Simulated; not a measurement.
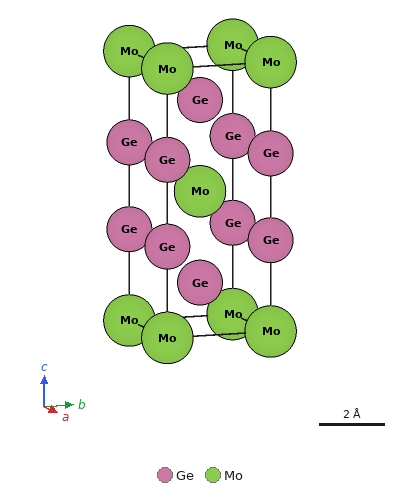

**Figure 1.** The structure as given in the input (spheres-only view of the cell 2 times as large as that of the calculation, set on its symmetry axes, seen slightly off an axis).

## Ge2Mo: geometry relaxation

System: Ge2Mo (I4/mmm, 3 atoms in the cell).
Method: DFT PBE, scalar-relativistic, plane waves, PAW, no spin polarisation.

The structure derives from a Materials Project entry.

## The program's output
```
basis.fft_grid_basis auto: the FFT boxes are laid along the combinations [[1, 0, 1], [0, 1, 1], [0, 0, 1]] of the cell's own vectors, 3.402, 3.402 and 4.863 Å long. The dense box has 24×24×36 points. Along the cell's own vectors, as sized, it would have 36×36×36, 2.25 times as many. Of the 16 symmetry operations that the crystal satisfies within crystal.symmetry.tolerance (time reversal apart; of a slab, those that keep its plane) the dense box along the cell's own vectors carries 16, and the one as laid loses 12 of those. basis.fft_grid_basis: typed keeps the cell's own vectors: state it where this run's energies or levels are differenced outside the engine with another run's, or held beside a run that keeps those vectors.
Engine: dft, aarch64-unknown-linux-gnu
Pseudopotentials: kind: paw
Pseudopotential: Ge, paw, valence charge 14, recommended cutoff 420 eV (normal), Ge.paw
Pseudopotential: Mo, paw, valence charge 14, recommended cutoff 420 eV (normal), Mo.paw
Functional definition: PBE
  parameter kappa = 0.804
  parameter beta = 0.06672455060314922
  exchange = pbe_x(kappa = kappa, mu = beta*pi^2/3)
  correlation = pbe_c(beta = beta)
Crystal: 3 atoms, lattice volume = 48.899 Å³
Basis set: ecut = 420 eV, 935 PW (Γ), FFT grids on a1+a3, a2+a3, a3, exchange–correlation on 48×48×72 points (8 copies of the dense FFT grid, shifted against one another)
Bands: 26, of which v1, the nominal top of the filled ones, is band 21 counted from 1 (20 counted from 0)
Symmetry: 16 space group operations
Space group: I4/mmm (ITA 139), of the structure as read, at distance tolerance 3.7e-5 Å
k-points: 480 of 5832
Non-local potential: Ge, projectors of the file, l = 0: 2, l = 1: 2, l = 2: 3, l = 3: 1
Non-local potential: Mo, projectors of the file, l = 0: 3, l = 1: 2, l = 2: 2, l = 3: 1
PAW form: soft (Blöchl's): semilocal exchange-correlation on the pseudo side does not see the compensation charge
PAW one-centre angular grid: Ge, 590 points (default); XC on 64 Gauss nodes
PAW one-centre angular grid: Mo, 590 points (default); XC on 64 Gauss nodes
Initial density: superposition of atomic densities (neutral atoms: chi_scale 0, normalization atom), corrected by the library's trained network
Initial wavefunctions: pseudopotential atomic-orbital guess
Functional: x = pbe(κ = 0.804, μ = 0.2195149727645171), c = pbe(β = 0.06672455060314922)
SCF iter   1: F=—  HF=-13546.333094 eV  |F-HF|=—  |Δ(HF+E_count)|=         —  Δρ=2.62e-3  dr2=2.96e-3  ethr=1.77e-3  ⟨swp⟩=5.4  Hψ=47667  notcnv=0
preconditioner: auto → Kerker (q_TF=auto, 2.660 Å⁻¹)  [metal: Δε(μ)=0.010 eV  Ē_g=19.207 eV  σ=0.100 eV  W_gap=0.06  n_scr=14 (ndim 8)  ℏωp=31.0 eV  f_vac=0.000  D(μ)=0.86/eV (n_scr^D=2)]
SCF iter   2: F=—  HF=-13546.334673 eV  |F-HF|=—  |Δ(HF+E_count)|=   1.58e-3  Δρ=1.58e-3  dr2=1.26e-3  ethr=7.04e-6  ⟨swp⟩=1.9  Hψ=19167  notcnv=0
SCF iter   3: F=—  HF=-13546.334766 eV  |F-HF|=—  |Δ(HF+E_count)|=   9.31e-5  Δρ=2.93e-4  dr2=5.35e-5  ethr=3.00e-6  ⟨swp⟩=2.0  Hψ=15164  notcnv=0
SCF iter   4: F=—  HF=-13546.334714 eV  |F-HF|=—  |Δ(HF+E_count)|=   5.21e-5  Δρ=1.52e-4  dr2=7.52e-6  ethr=1.27e-7  ⟨swp⟩=2.0  Hψ=19939  notcnv=0
SCF iter   5: F=—  HF=-13546.334716 eV  |F-HF|=—  |Δ(HF+E_count)|=   1.48e-6  Δρ=3.77e-5  dr2=5.05e-7  ethr=1.79e-8  ⟨swp⟩=3.0  Hψ=22224  notcnv=0
SCF iter   6: F=-13546.334716 eV  HF=-13546.334716 eV  |F-HF|=2.20e-9  |Δ(HF+E_count)|=   6.85e-8  Δρ=9.53e-6  dr2=3.16e-8  ethr=2.38e-10  ⟨swp⟩=6.5  Hψ=51408  notcnv=0
SCF 1 converged in 6 iterations: F = -13546.334716 eV  dr2 = 3.16e-8
  greatest PAW one-centre occupation: 0.998 electrons in one spin orbital (limit 2), on the Ge atom at site 1 (counted from 0), in its partial waves of l = 2
relax step   1: F+E_penalty+E_count = -13546.33471560 eV  Δ(F+E_penalty+E_count) = +0.000e0 eV  max|allowed force component| = 8.149e-2 eV/Å  Δτ_max = 0.0000 Å  P = -8.224 GPa  Ω = 48.899 Å³  fix = [volume]  reactions: volume -8.224 GPa  (6 SCF iters, dr2 threshold 1.00e-7 eV, accepted)
Initial density: handed on by an earlier stage of this run
Initial wavefunctions: those handed on with the density
iter 1 solved again at ethr=4.14e-7 eV; its pass at ethr=3.10e-3 eV (dr2=1.74e-4 eV) is discarded
SCF iter   1: F=—  HF=-13546.335083 eV  |F-HF|=—  |Δ(HF+E_count)|=         —  Δρ=8.28e-4  dr2=1.71e-4  ethr=4.14e-7  ⟨swp⟩=2.0  Hψ=52011  notcnv=0
preconditioner: auto → Kerker (q_TF=auto, 2.660 Å⁻¹)  [metal: Δε(μ)=0.012 eV  Ē_g=19.214 eV  σ=0.100 eV  W_gap=0.07  n_scr=14 (ndim 8)  ℏωp=31.0 eV  f_vac=0.000  D(μ)=0.85/eV (n_scr^D=2)]
SCF iter   2: F=—  HF=-13546.335046 eV  |F-HF|=—  |Δ(HF+E_count)|=   3.67e-5  Δρ=4.49e-4  dr2=5.99e-5  ethr=4.06e-7  ⟨swp⟩=1.0  Hψ=12480  notcnv=0
SCF iter   3: F=—  HF=-13546.335042 eV  |F-HF|=—  |Δ(HF+E_count)|=   3.95e-6  Δρ=5.34e-5  dr2=1.81e-6  ethr=1.43e-7  ⟨swp⟩=2.8  Hψ=21069  notcnv=0
iter 4 did not close the SCF: its close was put off for the readings that it lacked (scf_convergence_deferred on its scf_iter line)
SCF iter   4: F=-13546.335042 eV  HF=-13546.335042 eV  |F-HF|=8.57e-8  |Δ(HF+E_count)|=   3.55e-7  Δρ=9.78e-6  dr2=7.96e-8  ethr=4.31e-9  ⟨swp⟩=2.3  Hψ=17807  notcnv=0
iter 5 did not close the SCF: its close was put off for the readings that it lacked (scf_convergence_deferred on its scf_iter line)
SCF iter   5: F=-13546.335042 eV  HF=-13546.335042 eV  |F-HF|=3.39e-8  |Δ(HF+E_count)|=   1.75e-8  Δρ=5.36e-6  dr2=2.12e-8  ethr=1.90e-10  ⟨swp⟩=2.0  Hψ=20377  notcnv=0
SCF iter   6: F=-13546.335042 eV  HF=-13546.335042 eV  |F-HF|=1.91e-9  |Δ(HF+E_count)|=   1.24e-8  Δρ=2.11e-6  dr2=2.77e-9  ethr=5.04e-11  ⟨swp⟩=1.8  Hψ=37651  notcnv=0
the search or the solves at the SCF's close seem to have found levels that the self-consistency loop had missed (the run counts 1). By its estimate they hold under 1e-12 electrons; where the run keeps them, the occupations were computed again with them
SCF 2 converged in 6 iterations: F = -13546.335042 eV  dr2 = 2.77e-9
relax step   2: F+E_penalty+E_count = -13546.33504163 eV  Δ(F+E_penalty+E_count) = -3.260e-4 eV  max|allowed force component| = 4.292e-2 eV/Å  Δτ_max = 0.0084 Å  P = -8.064 GPa  Ω = 48.899 Å³  fix = [volume]  reactions: volume -8.064 GPa  (6 SCF iters, dr2 threshold 3.00e-7 eV, accepted)
iter 1 solved again at ethr=2.88e-8 eV; its pass at ethr=3.10e-3 eV (dr2=1.21e-5 eV) is discarded
SCF iter   1: F=—  HF=-13546.335196 eV  |F-HF|=—  |Δ(HF+E_count)|=         —  Δρ=2.79e-4  dr2=1.30e-5  ethr=2.88e-8  ⟨swp⟩=2.0  Hψ=58101  notcnv=0
preconditioner: auto → Kerker (q_TF=auto, 2.660 Å⁻¹)  [metal: Δε(μ)=0.008 eV  Ē_g=19.216 eV  σ=0.100 eV  W_gap=0.04  n_scr=14 (ndim 8)  ℏωp=31.0 eV  f_vac=0.000  D(μ)=0.86/eV (n_scr^D=2)]
SCF iter   2: F=—  HF=-13546.335170 eV  |F-HF|=—  |Δ(HF+E_count)|=   2.52e-5  Δρ=1.49e-4  dr2=3.93e-6  ethr=2.88e-8  ⟨swp⟩=1.0  Hψ=12480  notcnv=0
iter 3 did not close the SCF: its close was put off for the readings that it lacked (scf_convergence_deferred on its scf_iter line)
SCF iter   3: F=-13546.335170 eV  HF=-13546.335170 eV  |F-HF|=3.57e-8  |Δ(HF+E_count)|=   2.58e-8  Δρ=1.51e-5  dr2=9.86e-8  ethr=9.36e-9  ⟨swp⟩=2.3  Hψ=20743  notcnv=0
iter 4 did not close the SCF: its close was put off for the readings that it lacked (scf_convergence_deferred on its scf_iter line)
SCF iter   4: F=-13546.335170 eV  HF=-13546.335170 eV  |F-HF|=1.60e-8  |Δ(HF+E_count)|=   5.55e-9  Δρ=4.34e-6  dr2=5.94e-9  ethr=2.35e-10  ⟨swp⟩=2.0  Hψ=19532  notcnv=0
iter 5 did not close the SCF: its close was put off for the readings that it lacked (scf_convergence_deferred on its scf_iter line)
SCF iter   5: F=-13546.335170 eV  HF=-13546.335170 eV  |F-HF|=8.53e-10  |Δ(HF+E_count)|=   6.86e-9  Δρ=1.82e-6  dr2=1.39e-9  ethr=1.41e-11  ⟨swp⟩=2.0  Hψ=20288  notcnv=0
SCF iter   6: F=-13546.335170 eV  HF=-13546.335170 eV  |F-HF|=1.44e-10  |Δ(HF+E_count)|=  1.98e-10  Δρ=4.68e-7  dr2=2.17e-10  ethr=3.31e-12  ⟨swp⟩=1.3  Hψ=34412  notcnv=0
SCF 3 converged in 6 iterations: F = -13546.335170 eV  dr2 = 2.17e-10
relax step   3: F+E_penalty+E_count = -13546.33517039 eV  Δ(F+E_penalty+E_count) = -1.288e-4 eV  max|allowed force component| = 3.280e-4 eV/Å  Δτ_max = 0.0027 Å  P = -8.118 GPa  Ω = 48.899 Å³  energy of the carried Pulay correction = +5.925e-17 eV  fix = [volume]  reactions: volume -8.118 GPa  (6 SCF iters, dr2 threshold 1.15e-7 eV, accepted)
Initial wavefunctions: pseudopotential atomic-orbital guess (no wavefunctions were taken with the density)
iter 1 solved again at ethr=1.18e-8 eV; its pass at ethr=3.10e-3 eV (dr2=4.96e-6 eV) is discarded
SCF iter   1: F=—  HF=-13546.335172 eV  |F-HF|=—  |Δ(HF+E_count)|=         —  Δρ=1.27e-4  dr2=1.62e-7  ethr=1.18e-8  ⟨swp⟩=4.0  Hψ=86159  notcnv=0
preconditioner: auto → Kerker (q_TF=auto, 2.660 Å⁻¹)  [metal: Δε(μ)=0.008 eV  Ē_g=19.215 eV  σ=0.100 eV  W_gap=0.05  n_scr=14 (ndim 8)  ℏωp=31.0 eV  f_vac=0.000  D(μ)=0.86/eV (n_scr^D=2)]
SCF iter   2: F=—  HF=-13546.335165 eV  |F-HF|=—  |Δ(HF+E_count)|=   6.84e-6  Δρ=6.45e-5  dr2=4.19e-8  ethr=3.86e-10  ⟨swp⟩=1.0  Hψ=12540  notcnv=0
iter 3 did not close the SCF: its close was put off for the readings that it lacked (scf_convergence_deferred on its scf_iter line)
SCF iter   3: F=-13546.335171 eV  HF=-13546.335171 eV  |F-HF|=3.46e-11  |Δ(HF+E_count)|=   5.65e-6  Δρ=2.78e-7  dr2=2.40e-11  ethr=9.97e-11  ⟨swp⟩=1.0  Hψ=12480  notcnv=0
iter 4 did not close the SCF: its close was put off for the readings that it lacked (scf_convergence_deferred on its scf_iter line)
SCF iter   4: F=-13546.335171 eV  HF=-13546.335171 eV  |F-HF|=7.28e-12  |Δ(HF+E_count)|=  5.46e-12  Δρ=1.05e-7  dr2=8.48e-12  ethr=1.00e-12  ⟨swp⟩=1.7  Hψ=16586  notcnv=0
iter 5 did not close the SCF: its close was put off for the readings that it lacked (scf_convergence_deferred on its scf_iter line)
SCF iter   5: F=-13546.335171 eV  HF=-13546.335171 eV  |F-HF|=1.82e-12  |Δ(HF+E_count)|=  1.82e-12  Δρ=6.35e-8  dr2=3.19e-12  ethr=1.00e-12  ⟨swp⟩=1.0  Hψ=12480  notcnv=0
iter 6 did not close the SCF: its close was put off for the readings that it lacked (scf_convergence_deferred on its scf_iter line)
SCF iter   6: F=-13546.335171 eV  HF=-13546.335171 eV  |F-HF|=5.46e-12  |Δ(HF+E_count)|=  1.82e-12  Δρ=2.73e-8  dr2=6.63e-13  ethr=1.00e-12  ⟨swp⟩=1.0  Hψ=12480  notcnv=0
SCF iter   7: F=-13546.335171 eV  HF=-13546.335171 eV  |F-HF|=1.82e-12  |Δ(HF+E_count)|=  1.82e-12  Δρ=6.45e-9  dr2=5.09e-14  ethr=1.00e-12  ⟨swp⟩=2.0  Hψ=28610  notcnv=0
SCF 4 converged in 7 iterations: F = -13546.335171 eV  dr2 = 5.09e-14
relax step   4: F+E_penalty+E_count = -13546.33517097 eV  Δ(F+E_penalty+E_count) = -5.742e-7 eV  max|allowed force component| = 3.353e-4 eV/Å  Δτ_max = 0.0000 Å  P = -8.118 GPa  Ω = 48.899 Å³  fix = [volume]  reactions: volume -8.118 GPa  stress off target by 3.05e-2 GPa on what of the cell is left free  SCF on the basis re-selected at this cell (its energy is not comparable with the rows above)  (7 SCF iters)
```

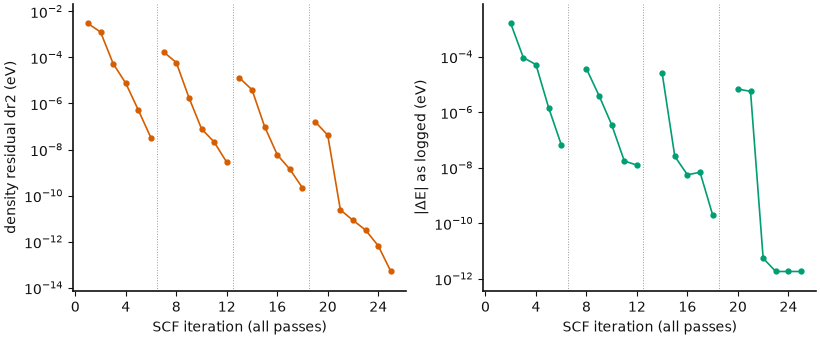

**Figure 2.** Convergence of the self-consistent field: density residual dr2 and size of the energy change against the SCF iteration. The dotted lines part the SCF passes of the relaxation: geometry steps, rejected trials and re-solves on a re-selected basis. The passes take 6, 6, 6 and 7 iterations.

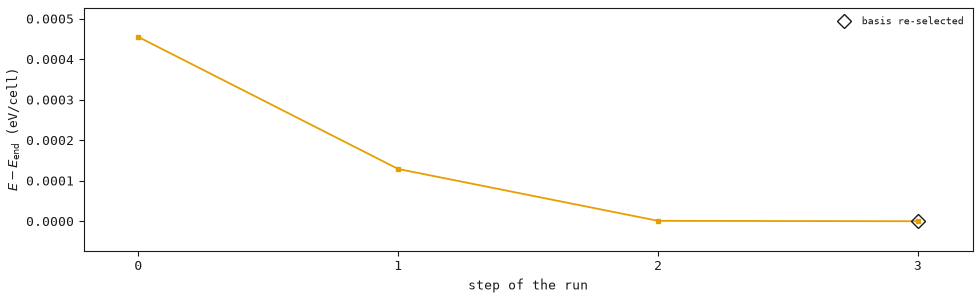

**Figure 3.** Progress of the relaxation, step by step (the first geometry is step 0 here and step 1 in the log). After 2 geometry steps the energy has fallen by 0.5 meV per cell of the calculation. The largest force component goes from 0.081 to 0.00034 eV/Å. Pressure: −8.22 GPa at the start and −8.12 GPa at the end. The largest moves relative to the cell, 0.006 Å, are those of Ge1 and Ge2. Mo stays in place. Among the contacts that change: Ge1–Ge2 2.723 → 2.713 Å, Ge1–Mo3 2.865 → 2.872 Å. The space group stays I4/mmm (No. 139). A last SCF at the same geometry on a re-selected plane-wave basis shifts the energy by next to nothing (0.0 meV per cell of the calculation). (Atoms are counted from 1 in the order of the input.)

```
basis re-selected at this cell: Δ(F+E_penalty+E_count) = -5.742e-7 eV, ΔP = -0.000 GPa vs the last step (what re-selecting the basis moved, of the pressure what is left beyond the Pulay correction that the steps carried, after the strain that the cell walked since its last selection, with what the two solves' SCF thresholds leave and, on support functions, any second-order correction that the steps lacked; it is no measure of the basis error at this ecutwfc). This SCF's stress stands 3.05e-2 GPa from its target on what of the cell is left free (relax.cell.stress_tol is 1.00e-1 GPa) and its largest allowed force component is 3.35e-4 eV/Å (relax.f_tol is 1.00e-2 eV/Å): within both
SCF converged after 7 iterations
Free energy (F): -13546.335171 eV
Harris-Foulkes:  -13546.335171 eV  (|F-HF|=1.82e-12)
Internal energy: -13546.330851 eV  (E = F + TS)
E sigma→0 (E₀):  -13546.333011 eV
Entropy (-TS):   -0.004320 eV (-1.440 meV/atom)
Fermi energy:    15.412614 eV
--- Per-component energies (eV) ---
  E_band       = -236.020179
  E_kinetic    = 662.868640
  E_local      = -4849.786548  (includes V_loc(G=0)·N_el)
  E_nonlocal   = 979.892094
  E_hartree    = 2049.369199
  E_xc         = -334.720007
  E_vxc        = -358.507302  (∫ρ·V_xc dr)
  E_paw        = -7240.969085  (= ΣΔE_a)
  E_vpaw       = -769.226100  (= ΣTr[D̂ρ^β])
  E_aug_tail   = 0.000638  (compensation charges beyond the density's cutoff)
  E_ewald      = -4812.985781
  E_smearing   = -0.004320  (= −TS)
  E_closure    = 0.000000  (closes the sum)
  Σ components = -13546.335171   (vs F -13546.335171, Δ=0.00e0)
--- Forces (eV/Å), atoms counted from 1 ---
  atom   1  Ge     0.00000000    -0.00000000    -0.00033528
  atom   2  Ge     0.00000000    -0.00000000     0.00033528
  atom   3  Mo    -0.00000000     0.00000000     0.00000000
  max |Σ_I F_I| component: 4.16e-17 eV/Å
--- Stress (GPa, compression-positive) ---
       -8.102896       0.000000       0.000000
        0.000000      -8.102896       0.000000
        0.000000       0.000000      -8.148605
  P = ⅓ Tr σ = -8.1181 GPa (-81.181 kbar)
--- Band table (eV; the first three rows and the last of 480) ---
  k-point 0: bands = ["-45.4636", "-19.5370", "-19.5256", "-19.5256", "-9.1585", "-9.1561", "-9.1494", "-9.1256", "-9.1256", "-9.0972", "-9.0947", "-9.0947", "-9.0933", "-9.0594", "2.6067", "9.9985", "10.6090", "13.1330", "13.4157", "13.4157", "15.8007", "18.0143", "18.6257", "18.8152", "18.8152", "19.9450"]
  k-point 1: bands = ["-45.4631", "-19.5363", "-19.5294", "-19.5290", "-9.1595", "-9.1545", "-9.1500", "-9.1266", "-9.1254", "-9.0983", "-9.0957", "-9.0955", "-9.0891", "-9.0587", "2.6897", "10.0730", "10.4794", "13.1452", "13.2524", "13.6267", "15.5231", "17.5766", "18.3871", "18.8287", "18.9339", "19.5969"]
  k-point 2: bands = ["-45.4618", "-19.5399", "-19.5386", "-19.5340", "-9.1642", "-9.1505", "-9.1501", "-9.1290", "-9.1243", "-9.1016", "-9.0981", "-9.0916", "-9.0844", "-9.0564", "2.9356", "10.1921", "10.2792", "12.8237", "13.1863", "14.1108", "14.8010", "16.8742", "18.2023", "18.8449", "18.9654", "19.2299"]
  k-point 479: bands = ["-45.4634", "-19.5438", "-19.5257", "-19.5257", "-9.2101", "-9.1638", "-9.1621", "-9.1621", "-9.1520", "-9.0860", "-9.0657", "-9.0596", "-9.0596", "-9.0430", "4.2176", "5.4858", "12.9437", "14.1414", "14.9765", "14.9765", "15.2065", "15.2065", "15.8280", "17.7562", "19.4098", "22.6300"]
--- Relaxed structure (3 steps of the walk, 3 accepted, 1 SCFs on fresh bases) ---
  F+E_penalty+E_count = -13546.33517097 eV   max|allowed force component| = 3.353e-4 eV/Å   (the final SCF, on the basis selected at the relaxed cell)
  cell:  # Å, volume = 48.8987 Å³
    - [-1.7003679638713816, 1.7003679638713816, 4.228161203875663]
    - [1.7003679638713816, -1.7003679638713816, 4.228161203875663]
    - [1.7003679638713816, 1.7003679638713816, -4.228161203875663]
  atoms:
    - { symbol: Ge, position: [0.6604046812667703, 0.6604046812667703, -1.4582806792249235e-35] }
    - { symbol: Ge, position: [0.3395953187332295, 0.3395953187332295, -3.7713389643940105e-35] }
    - { symbol: Mo, position: [-5.1308951303451346e-20, -5.130895130345129e-20, 4.718284528534177e-35] }
```

## Trajectory as extended XYZ (Å, eV, eV/Å), 4 frames, from step=1 to step=4
```
3
Lattice="-1.7008 1.7008 4.2262 1.7008 -1.7008 4.2262 1.7008 1.7008 -4.2262" Properties=species:S:1:pos:R:3:forces:R:3 step=1 energy=-13546.33472 pressure_GPa=-8.22
Ge    0.0000    0.0000    5.5877    0.0000   0.0000  -0.0815
Ge    0.0000    0.0000    2.8647    0.0000   0.0000   0.0815
Mo    0.0000    0.0000    0.0000    0.0000   0.0000   0.0000
3
Lattice="-1.7008 1.7008 4.2259 1.7008 -1.7008 4.2259 1.7008 1.7008 -4.2259" Properties=species:S:1:pos:R:3:forces:R:3 step=2 energy=-13546.33504 pressure_GPa=-8.06
Ge    0.0000    0.0000    5.5790    0.0000   0.0000   0.0429
Ge    0.0000    0.0000    2.8729    0.0000   0.0000  -0.0429
Mo    0.0000    0.0000    0.0000    0.0000   0.0000   0.0000
3
Lattice="-1.7004 1.7004 4.2282 1.7004 -1.7004 4.2282 1.7004 1.7004 -4.2282" Properties=species:S:1:pos:R:3:forces:R:3 step=3 energy=-13546.33517 pressure_GPa=-8.12
Ge    0.0000    0.0000    5.5846    0.0000   0.0000  -0.0003
Ge    0.0000    0.0000    2.8717    0.0000   0.0000   0.0003
Mo    0.0000    0.0000    0.0000    0.0000   0.0000   0.0000
3
Lattice="-1.7004 1.7004 4.2282 1.7004 -1.7004 4.2282 1.7004 1.7004 -4.2282" Properties=species:S:1:pos:R:3:forces:R:3 step=4 energy=-13546.33517 pressure_GPa=-8.12
Ge    0.0000    0.0000    5.5846    0.0000   0.0000  -0.0003
Ge    0.0000    0.0000    2.8717    0.0000   0.0000   0.0003
Mo    0.0000    0.0000    0.0000    0.0000   0.0000   0.0000
```

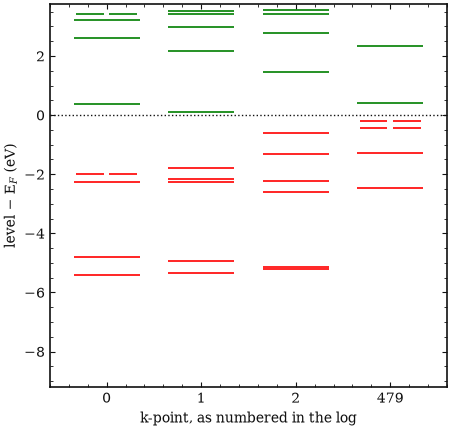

**Figure 4.** Kohn–Sham levels near the Fermi level (dotted) at the few k-points that the log prints; levels within 0.02 eV of each other stand side by side. The system is metallic on the full mesh.

This output came from the following input.

## Input file
```yaml
crystal:
  lattice:
    - [-1.7007681612, 1.7007681612, 4.2261716326]
    - [1.7007681612, -1.7007681612, 4.2261716326]
    - [1.7007681612, 1.7007681612, -4.2261716326]
  atoms:
    - { symbol: Ge, position: [0.6610804285, 0.6610804285, 0.0] }
    - { symbol: Ge, position: [0.3389195715, 0.3389195715, 0.0] }
    - { symbol: Mo, position: [0.0, 0.0, 0.0] }
basis:
  ecutwfc: 420
kpoints:
  mp_grid: { grid: [18, 18, 18] }
hamiltonian:
  xc: pbe
scf:
  occupations: { method: gaussian, width: 0.1 }
output:
  forces: true
  stress: true
  eigenvalues: true
relax:
  adjacent_minimum: "off"
  f_tol: 0.01
  max_steps: 30
  cell: { stress_tol: 0.1, fix: [volume] }
```

Run as:
```bash
dft run input.yaml --threads 1 --pin off --max-ram 2560MiB --backend cpu --events-out ev --progress --plain --runs-dir out
```

## Summary

- outcome: converged
- space group (tolerance 0.01 Å): I4/mmm (139)
- electrons treated: 42
- free energy: −13546.3352 eV
- Fermi energy: 15.413 eV
- gap on the k-point mesh: none (metallic)
- pressure: −8.12 GPa
- final volume: 48.90 Å³
- largest force (length of the vector) at the end: under 0.001 eV/Å
- final cell: a = 4.864 Å, b = 4.864 Å, c = 4.864 Å, α = 139.08°, β = 139.08°, γ = 59.26°
- hardware: 1 thread of Arm Neoverse V1, 24 GiB of memory available, shared host
- wall time: 2.2 min
- peak memory: 0.73 GiB

The cell is under a tension of 8.1 GPa at this level, so it is not at its volume of zero pressure.
